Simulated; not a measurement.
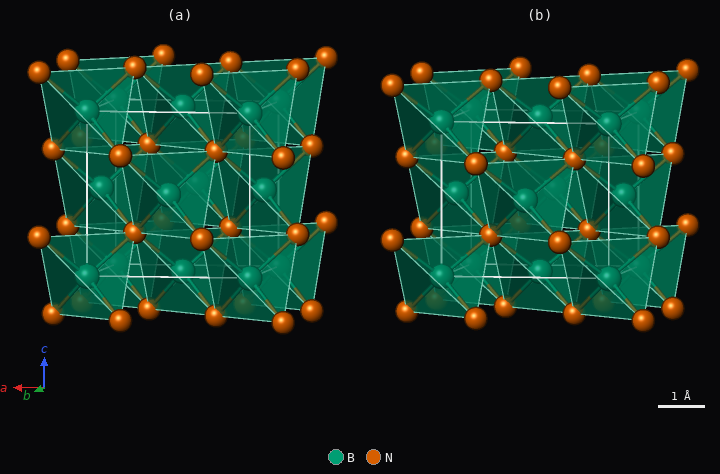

Left: a symmetric starting cell of BN. Right: the same structure after one change, at the same scale. Style: polyhedral. Shown: the conventional cell (4 times the calculation's cell), from a free direction. Lengths and directions refer to the drawn axes.

Theory: DFT PBEsol, scalar-relativistic, plane waves, PAW. Set-up: plane-wave cutoff 420 eV; k-point mesh 12 × 12 × 12; occupations gaussian; smearing width 0.02 eV; no spin polarisation.

Which change leads from the left to the right?

The cell is strained by −6.2 % along c and +2.8 % across it (volume −0.8 %), the atoms keeping their fractional coordinates. No relaxation follows. The starting cell wasn't computed here and needn't be at equilibrium, so pressure and forces aren't due to the change alone.

How do the computed properties respond?

The pressure is −3.6 GPa (not all of it need come from the change, since the unchanged cell can be under pressure at this level too). The principal stresses (compression positive) are 28.6 GPa along c and −19.8 GPa across it. All forces vanish by symmetry. The space group (tolerance 0.01 Å) goes from F-43m (No. 216) to I-4m2 (No. 119).

Timing: the PBEsol single point behind this (2 atoms in its input) took 1.4 s of wall time on one thread (processor not recorded). The program was a development build.
